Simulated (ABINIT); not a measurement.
## Optical-spectrum calculation of NiS (part 2 of 2)

NiS (P6₃/mmc, 4 atoms in the cell); Kohn-Sham DFT of a periodic cell, LDA, PseudoDojo NC SR LDA v0.4.1 standard, spin-polarised (ABINIT 10.8.3); cutoff 1251.72 eV, 10×10×6 k-mesh, fermi-dirac of 0.05 eV, collinear spins. The structure derives from an entry of the Crystallography Open Database.

Geometry of the input (Å; fractional positions):
```
3.4250  0.0000  0.0000
-1.7125  2.9661  0.0000
0.0000  0.0000  5.3400
Ni 0.0000  0.0000  0.5000
Ni 0.0000  0.0000  0.0000
S  0.6667  0.3333  0.7500
S  0.3333  0.6667  0.2500
```

What the program printed, continued
```
 Mean square residual over all n,k,spin=   10.520E-08; max=  64.170E-06
 reduced coordinates (array xred) for    4 atoms
       0.000000000000      0.000000000000      0.500000000000
       0.000000000000      0.000000000000      0.000000000000
       0.666666666667      0.333333333333      0.750000000000
       0.333333333333      0.666666666667      0.250000000000
 rms dE/dt=  3.4762E-28; max dE/dt=  5.3853E-28; dE/dt below (all hartree)
    1       0.000000000000      0.000000000000      0.000000000000
    2       0.000000000000      0.000000000000      0.000000000000
    3       0.000000000000      0.000000000000      0.000000000000
    4      -0.000000000000      0.000000000000      0.000000000000

 cartesian coordinates (angstrom) at end:
    1      0.00000000000000     0.00000000000000     2.66999999818821
    2      0.00000000000000     0.00000000000000     0.00000000000000
    3      1.71249999882677     0.98871233532273     4.00499999728232
    4     -0.00000000000000     1.97742467064547     1.33499999909411

 cartesian forces (hartree/bohr) at end:
    1     -0.00000000000000    -0.00000000000000    -0.00000000000000
    2     -0.00000000000000    -0.00000000000000    -0.00000000000000
    3     -0.00000000000000    -0.00000000000000    -0.00000000000000
    4      0.00000000000000     0.00000000000000    -0.00000000000000
 frms,max,avg= 6.0447068E-29 1.4560884E-28   0.000E+00  0.000E+00  0.000E+00 h/b

 cartesian forces (eV/Angstrom) at end:
    1     -0.00000000000000    -0.00000000000000    -0.00000000000000
    2     -0.00000000000000    -0.00000000000000    -0.00000000000000
    3     -0.00000000000000    -0.00000000000000    -0.00000000000000
    4      0.00000000000000     0.00000000000000    -0.00000000000000
 frms,max,avg= 3.1083132E-27 7.4875075E-27   0.000E+00  0.000E+00  0.000E+00 e/A
 length scales=  1.000000000000  1.000000000000  1.000000000000 bohr
              =  0.529177210544  0.529177210544  0.529177210544 angstroms
 Fermi (or HOMO) energy (hartree) =   0.31693   Average Vxc (hartree)=  -0.45717
 Magnetization (Bohr magneton)=  3.52114320E-08
 Total spin up =  2.40000000E+01   Total spin down =  2.40000000E+01
 Eigenvalues (hartree) for nkpt=  42  k points, SPIN UP:
 kpt#   1, nband= 30, wtk=  0.00333, kpt=  0.0000  0.0000  0.0833 (reduced coord)
  -3.45114   -3.45098   -2.01304   -2.01104   -2.01094   -2.01094   -2.01076   -2.01076
  -0.25702   -0.17654    0.03809    0.14459    0.14459    0.20273    0.22684    0.22684
   0.22932    0.22932    0.25976    0.25976    0.27164    0.27164    0.28033    0.30055
   0.37280    0.37280    0.45372    0.47708    0.56530    0.56530
      occupation numbers for kpt#   1
   1.00000    1.00000    1.00000    1.00000    1.00000    1.00000    1.00000    1.00000
   1.00000    1.00000    1.00000    1.00000    1.00000    1.00000    1.00000    1.00000
   1.00000    1.00000    1.00000    1.00000    1.00000    1.00000    1.00000    0.99987
   0.00000    0.00000    0.00000    0.00000    0.00000    0.00000
 prteigrs : prtvol=0 or 1, do not print more k-points.

 Eigenvalues (hartree) for nkpt=  42  k points, SPIN DOWN:
 kpt#   1, nband= 30, wtk=  0.00333, kpt=  0.0000  0.0000  0.0833 (reduced coord)
  -3.45114   -3.45098   -2.01304   -2.01104   -2.01094   -2.01094   -2.01076   -2.01076
  -0.25702   -0.17654    0.03809    0.14459    0.14459    0.20273    0.22684    0.22684
   0.22932    0.22932    0.25976    0.25976    0.27164    0.27164    0.28033    0.30055
   0.37280    0.37280    0.45372    0.47708    0.56530    0.56530
      occupation numbers for kpt#   1
   1.00000    1.00000    1.00000    1.00000    1.00000    1.00000    1.00000    1.00000
   1.00000    1.00000    1.00000    1.00000    1.00000    1.00000    1.00000    1.00000
   1.00000    1.00000    1.00000    1.00000    1.00000    1.00000    1.00000    0.99987
   0.00000    0.00000    0.00000    0.00000    0.00000    0.00000
 prteigrs : prtvol=0 or 1, do not print more k-points.

--- !EnergyTerms
iteration_state     : {dtset: 1, }
comment             : Components of total free energy in Hartree
kinetic             :  1.65903431171896E+02
hartree             :  1.27340374265858E+02
xc                  : -4.87223613970746E+01
Ewald energy        : -2.06201439893096E+02
psp_core            :  7.42720046679361E+00
local_psp           : -3.52453595552553E+02
non_local_psp       : -5.07945403367145E+01
internal            : -3.57500931274890E+02
'-kT*entropy'       : -9.74449373069115E-04
total_energy        : -3.57501905724263E+02
total_energy_eV     : -9.72812244033721E+03
band_energy         : -3.29137242397359E+01
...

 Cartesian components of stress tensor (hartree/bohr^3)
  sigma(1 1)=  3.76484319E-04  sigma(3 2)=  0.00000000E+00
  sigma(2 2)=  3.76484318E-04  sigma(3 1)=  0.00000000E+00
  sigma(3 3)=  5.61058327E-04  sigma(2 1)=  0.00000000E+00

-Cartesian components of stress tensor (GPa)         [Pressure= -1.2887E+01 GPa]
- sigma(1 1)=  1.10765511E+01  sigma(3 2)=  0.00000000E+00
- sigma(2 2)=  1.10765511E+01  sigma(3 1)=  0.00000000E+00
- sigma(3 3)=  1.65069059E+01  sigma(2 1)=  0.00000000E+00

================================================================================
== DATASET  2 ==================================================================

--- !DatasetInfo
iteration_state: {dtset: 2, }
dimensions: {natom: 4, nkpt: 42, mband: 40, nsppol: 2, nspinor: 1, nspden: 2, mpw: 5472, }
cutoff_energies: {ecut:  46.0, pawecutdg:  -1.0, }
electrons: {nelect:   4.80000000E+01, charge:   0.00000000E+00, occopt:   3.00000000E+00, tsmear:   1.83746611E-03, }
meta: {optdriver: 0, ionmov: 0, optcell: 0, iscf: -3, paral_kgb: 0, }
...

 mkfilename : getden/=0, take file _DEN from output of DATASET   1.

 Exchange-correlation functional for the present dataset will be:
  LDA: Perdew-Wang 92 LSD fit to Ceperley-Alder data - ixc=7
  J.P.Perdew and Y.Wang, PRB 45, 13244 (1992)

 Real(R)+Recip(G) space primitive vectors, cartesian coordinates (Bohr,Bohr^-1):
 R(1)=  6.4723120  0.0000000  0.0000000  G(1)=  0.1545043  0.0892031  0.0000000
 R(2)= -3.2361560  5.6051866  0.0000000  G(2)=  0.0000000  0.1784062  0.0000000
 R(3)=  0.0000000  0.0000000 10.0911375  G(3)=  0.0000000  0.0000000  0.0990969
 Unit cell volume ucvol=  3.6609150E+02 bohr^3
 Angles (23,13,12)=  9.00000000E+01  9.00000000E+01  1.20000000E+02 degrees

 getcut: wavevector=  0.0000  0.0000  0.0000  ngfft=  40  40  64
         ecut(hartree)=     46.000   => boxcut(ratio)=   2.02421
--------------------------------------------------------------------------------

================================================================================

--- !BeginCycle
iteration_state: {dtset: 2, }
solver: {iscf: -3, nstep: 120, nline: 4, wfoptalg: 0, }
tolerances: {tolwfr: 1.00E-12, }
...

     iter   Etot(hartree)      deltaE(h)  residm     vres2   difmagsph maxmagsph

 SPIN UP channel
 Non-SCF case, kpt    1 (  0.00000  0.00000  0.08333), residuals and eigenvalues=
  9.80E-13  8.77E-13  3.48E-13  8.61E-13  7.90E-13  2.33E-13  5.70E-13  6.84E-13
  9.27E-13  3.26E-13  3.05E-13  4.62E-13  1.58E-13  4.49E-13  6.17E-13  4.44E-13
  9.69E-13  6.41E-13  3.33E-13  8.70E-13  3.22E-13  7.73E-13  1.54E-13  9.21E-13
  4.61E-13  9.85E-13  2.63E-13  8.58E-13  4.38E-13  4.32E-13  4.89E-13  8.95E-13
  9.01E-13  5.09E-13  1.70E-13  9.45E-13  4.14E-13  4.97E-13  2.09E-12  1.91E-10
 -3.4511E+00 -3.4510E+00 -2.0130E+00 -2.0110E+00 -2.0109E+00 -2.0109E+00
 -2.0108E+00 -2.0108E+00 -2.5702E-01 -1.7654E-01  3.8087E-02  1.4459E-01
  1.4459E-01  2.0273E-01  2.2684E-01  2.2684E-01  2.2932E-01  2.2932E-01
  2.5976E-01  2.5976E-01  2.7164E-01  2.7164E-01  2.8033E-01  3.0055E-01
  3.7280E-01  3.7280E-01  4.5372E-01  4.7708E-01  5.6530E-01  5.6530E-01
  6.8146E-01  6.8146E-01  6.8369E-01  7.3621E-01  7.3621E-01  7.3826E-01
  7.3826E-01  7.5147E-01  7.9567E-01  8.1880E-01
 prteigrs : prtvol=0 or 1, do not print more k-points.

 SPIN DOWN channel
 Non-SCF case, kpt    1 (  0.00000  0.00000  0.08333), residuals and eigenvalues=
  9.80E-13  8.77E-13  3.48E-13  8.61E-13  7.90E-13  2.33E-13  5.70E-13  6.84E-13
  9.27E-13  3.26E-13  3.05E-13  4.62E-13  1.58E-13  4.49E-13  6.17E-13  4.44E-13
  9.69E-13  6.41E-13  3.33E-13  8.70E-13  3.22E-13  7.73E-13  1.54E-13  9.21E-13
  4.61E-13  9.85E-13  2.63E-13  8.58E-13  4.38E-13  4.32E-13  4.89E-13  8.95E-13
  9.01E-13  5.09E-13  1.70E-13  9.45E-13  4.14E-13  4.97E-13  2.09E-12  1.91E-10
 -3.4511E+00 -3.4510E+00 -2.0130E+00 -2.0110E+00 -2.0109E+00 -2.0109E+00
 -2.0108E+00 -2.0108E+00 -2.5702E-01 -1.7654E-01  3.8087E-02  1.4459E-01
  1.4459E-01  2.0273E-01  2.2684E-01  2.2684E-01  2.2932E-01  2.2932E-01
  2.5976E-01  2.5976E-01  2.7164E-01  2.7164E-01  2.8033E-01  3.0055E-01
  3.7280E-01  3.7280E-01  4.5372E-01  4.7708E-01  5.6530E-01  5.6530E-01
  6.8146E-01  6.8146E-01  6.8369E-01  7.3621E-01  7.3621E-01  7.3826E-01
  7.3826E-01  7.5147E-01  7.9567E-01  8.1880E-01
 prteigrs : prtvol=0 or 1, do not print more k-points.

--- !ResultsGS
iteration_state: {dtset: 2, }
comment   : Summary of ground state results
lattice_vectors:
- [  6.4723120,   0.0000000,   0.0000000, ]
- [ -3.2361560,   5.6051866,   0.0000000, ]
- [  0.0000000,   0.0000000,  10.0911375, ]
lattice_lengths: [   6.47231,    6.47231,   10.09114, ]
lattice_angles: [ 90.000,  90.000, 120.000, ] # degrees, (23, 13, 12)
lattice_volume:   3.6609150E+02
convergence: {deltae:  0.000E+00, res2:  0.000E+00, residm:  9.995E-13, diffor:  0.000E+00, }
etotal    :  -3.57501906E+02
entropy   :   0.00000000E+00
fermie    :   3.16927272E-01
cartesian_stress_tensor: null
pressure_GPa: null
xred      :
- [  0.0000E+00,   0.0000E+00,   5.0000E-01, Ni]
- [  0.0000E+00,   0.0000E+00,   0.0000E+00, Ni]
- [  6.6667E-01,   3.3333E-01,   7.5000E-01,  S]
- [  3.3333E-01,   6.6667E-01,   2.5000E-01,  S]
cartesian_forces: null
force_length_stats: {min: null, max: null, mean: null, }
...

 Integrated electronic and magnetization densities in atomic spheres:
 ------------------------------------------------------------------------------------------------------------
 Radius=ratsph(iatom), smearing ratsm=  0.0000. Diff(up-dn)=approximate z local magnetic moment.
    Atom    Radius    up_density   dn_density  Total(up+dn)  Diff(up-dn)
    1 Ni   2.00000     8.179874     8.179874     16.359748    -0.000000
    2 Ni   2.00000     8.179874     8.179874     16.359748    -0.000000
    3  S   2.00000     1.933154     1.933154      3.866309    -0.000000
    4  S   2.00000     1.933154     1.933154      3.866309    -0.000000
 ------------------------------------------------------------------------------------------------------------
  Sum:                20.226056    20.226056     40.452113    -0.000000
 Total magnetization (from the atomic spheres):               -0.000000
 Total magnetization (exact up - dn):                         -0.000000

================================================================================

 ----iterations are completed or convergence reached----

 Mean square residual over all n,k,spin=   55.010E-14; max=  99.948E-14
 reduced coordinates (array xred) for    4 atoms
       0.000000000000      0.000000000000      0.500000000000
       0.000000000000      0.000000000000      0.000000000000
       0.666666666667      0.333333333333      0.750000000000
       0.333333333333      0.666666666667      0.250000000000

 cartesian coordinates (angstrom) at end:
    1      0.00000000000000     0.00000000000000     2.66999999818821
    2      0.00000000000000     0.00000000000000     0.00000000000000
    3      1.71249999882677     0.98871233532273     4.00499999728232
    4     -0.00000000000000     1.97742467064547     1.33499999909411
 length scales=  1.000000000000  1.000000000000  1.000000000000 bohr
              =  0.529177210544  0.529177210544  0.529177210544 angstroms
 Eigenvalues (hartree) for nkpt=  42  k points, SPIN UP:
 kpt#   1, nband= 40, wtk=  0.00333, kpt=  0.0000  0.0000  0.0833 (reduced coord)
  -3.45114   -3.45098   -2.01304   -2.01104   -2.01094   -2.01094   -2.01076   -2.01076
  -0.25702   -0.17654    0.03809    0.14459    0.14459    0.20273    0.22684    0.22684
   0.22932    0.22932    0.25976    0.25976    0.27164    0.27164    0.28033    0.30055
   0.37280    0.37280    0.45372    0.47708    0.56530    0.56530    0.68146    0.68146
   0.68369    0.73621    0.73621    0.73826    0.73826    0.75147    0.79567    0.81880
      occupation numbers for kpt#   1
   1.00000    1.00000    1.00000    1.00000    1.00000    1.00000    1.00000    1.00000
   1.00000    1.00000    1.00000    1.00000    1.00000    1.00000    1.00000    1.00000
   1.00000    1.00000    1.00000    1.00000    1.00000    1.00000    1.00000    0.99987
   0.00000    0.00000    0.00000    0.00000    0.00000    0.00000    0.00000    0.00000
   0.00000    0.00000    0.00000    0.00000    0.00000    0.00000    0.00000    0.00000
 prteigrs : prtvol=0 or 1, do not print more k-points.

 Eigenvalues (hartree) for nkpt=  42  k points, SPIN DOWN:
 kpt#   1, nband= 40, wtk=  0.00333, kpt=  0.0000  0.0000  0.0833 (reduced coord)
  -3.45114   -3.45098   -2.01304   -2.01104   -2.01094   -2.01094   -2.01076   -2.01076
  -0.25702   -0.17654    0.03809    0.14459    0.14459    0.20273    0.22684    0.22684
   0.22932    0.22932    0.25976    0.25976    0.27164    0.27164    0.28033    0.30055
   0.37280    0.37280    0.45372    0.47708    0.56530    0.56530    0.68146    0.68146
   0.68369    0.73621    0.73621    0.73826    0.73826    0.75147    0.79567    0.81880
      occupation numbers for kpt#   1
   1.00000    1.00000    1.00000    1.00000    1.00000    1.00000    1.00000    1.00000
   1.00000    1.00000    1.00000    1.00000    1.00000    1.00000    1.00000    1.00000
   1.00000    1.00000    1.00000    1.00000    1.00000    1.00000    1.00000    0.99987
   0.00000    0.00000    0.00000    0.00000    0.00000    0.00000    0.00000    0.00000
   0.00000    0.00000    0.00000    0.00000    0.00000    0.00000    0.00000    0.00000
 prteigrs : prtvol=0 or 1, do not print more k-points.

--- !EnergyTerms
iteration_state     : {dtset: 2, }
comment             : Components of total free energy in Hartree
kinetic             :  1.65903429229496E+02
hartree             :  1.27340374265858E+02
xc                  : -4.87223613970746E+01
Ewald energy        : -2.06201439893096E+02
psp_core            :  7.42720046679361E+00
local_psp           : -3.52453595552553E+02
non_local_psp       : -5.07945395371630E+01
internal            : -3.57500932417739E+02
'-kT*entropy'       : -9.74449389263959E-04
total_energy        : -3.57501906867128E+02
...

--- !EnergyTermsDC
iteration_state     : {dtset: 2, }
comment             : '"Double-counting" decomposition of free energy'
band_energy         : -3.29137242787871E+01
Ewald energy        : -2.06201439893096E+02
psp_core            :  7.42720046679361E+00
xc_dc               : -1.25812967569798E+02
internal            : -3.57500931274888E+02
'-kT*entropy'       : -9.74449389263959E-04
total_energy_dc     : -3.57501905724277E+02
...

================================================================================
== DATASET  3 ==================================================================

--- !DatasetInfo
iteration_state: {dtset: 3, }
dimensions: {natom: 4, nkpt: 42, mband: 36, nsppol: 2, nspinor: 1, nspden: 2, mpw: 5472, }
cutoff_energies: {ecut:  46.0, pawecutdg:  -1.0, }
electrons: {nelect:   4.80000000E+01, charge:   0.00000000E+00, occopt:   3.00000000E+00, tsmear:   1.83746611E-03, }
meta: {optdriver: 8, wfk_task: 7, }
...

 mkfilename : getwfk/=0, take file _WFK from output of DATASET   2.

 Exchange-correlation functional for the present dataset will be:
  LDA: Perdew-Wang 92 LSD fit to Ceperley-Alder data - ixc=7
  J.P.Perdew and Y.Wang, PRB 45, 13244 (1992)

--------------------------------------------------------------------------------

 Computation of velocity matrix elements (DDK)

 Parameters extracted from the Abinit header:
    ecut:     46.0
    nkpt:    600
    mband:   40
    nsppol:  2
    nspinor: 1
    useylm:  0
    inclvkb: 2
    bmin: 1, bmax: 40
    Computing diagonal and off-diagonal matrix elements
    Between band index bmin: 1, bmax: 40

== END DATASET(S) ==============================================================
================================================================================

 -outvars: echo values of variables after computation  --------
            acell      1.0000000000E+00  1.0000000000E+00  1.0000000000E+00 Bohr
           etotal1    -3.5750190572E+02
           etotal2    -3.5750190572E+02
           etotal3     0.0000000000E+00
            fcart1    -2.0801262615E-29 -1.2009614570E-29 -0.0000000000E+00
                      -2.0801262615E-29 -1.2009614570E-29 -0.0000000000E+00
                      -1.0400631308E-28 -6.0048072851E-29 -0.0000000000E+00
                       1.4560883831E-28  8.4067301992E-29 -0.0000000000E+00
            fcart3     0.0000000000E+00  0.0000000000E+00  0.0000000000E+00
                       0.0000000000E+00  0.0000000000E+00  0.0000000000E+00
                       0.0000000000E+00  0.0000000000E+00  0.0000000000E+00
                       0.0000000000E+00  0.0000000000E+00  0.0000000000E+00
            rprim      6.4723119768E+00  0.0000000000E+00  0.0000000000E+00
                      -3.2361559884E+00  5.6051865932E+00  0.0000000000E+00
                       0.0000000000E+00  0.0000000000E+00  1.0091137506E+01
           strten1     3.7648431864E-04  3.7648431811E-04  5.6105832731E-04
                       0.0000000000E+00  0.0000000000E+00  0.0000000000E+00
           strten3     0.0000000000E+00  0.0000000000E+00  0.0000000000E+00
                       0.0000000000E+00  0.0000000000E+00  0.0000000000E+00
           xangst      0.0000000000E+00  0.0000000000E+00  2.6699999982E+00
                       0.0000000000E+00  0.0000000000E+00  0.0000000000E+00
                       1.7124999988E+00  9.8871233532E-01  4.0049999973E+00
                      -6.3375230946E-17  1.9774246706E+00  1.3349999991E+00
             xred      0.0000000000E+00  0.0000000000E+00  5.0000000000E-01
                       0.0000000000E+00  0.0000000000E+00  0.0000000000E+00
                       6.6666666667E-01  3.3333333333E-01  7.5000000000E-01
                       3.3333333333E-01  6.6666666667E-01  2.5000000000E-01
 Calculation completed.
```

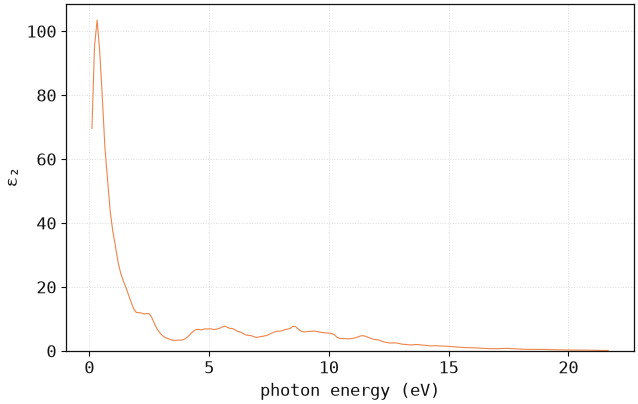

*Imaginary part of the dielectric function (first component that the program prints).*

The highest peak, 103.5, lies at 0.33 eV.

Key numbers

| quantity | value |
| --- | --- |
| outcome | converged |
| space group (tolerance 0.01 Å) | P6₃/mmc (194) |
| electrons treated | 48 |
| free energy | −9728.1224 eV |
| Fermi energy | 8.624 eV |
| net moment of the cell | 0.00 μB |
| pressure | −12.89 GPa |
| largest force (length of the vector) | under 0.001 eV/Å |
| hardware | 4 threads of Arm Neoverse V2, 24 GiB of memory available, shared host |

Further notes kept with the run: Slow version without MPI-IO support. Processors send data to master. Points of doubt noted for this run: no intraband term. The cell is under a tension of 12.9 GPa at this level, so it is not at its volume of zero pressure.
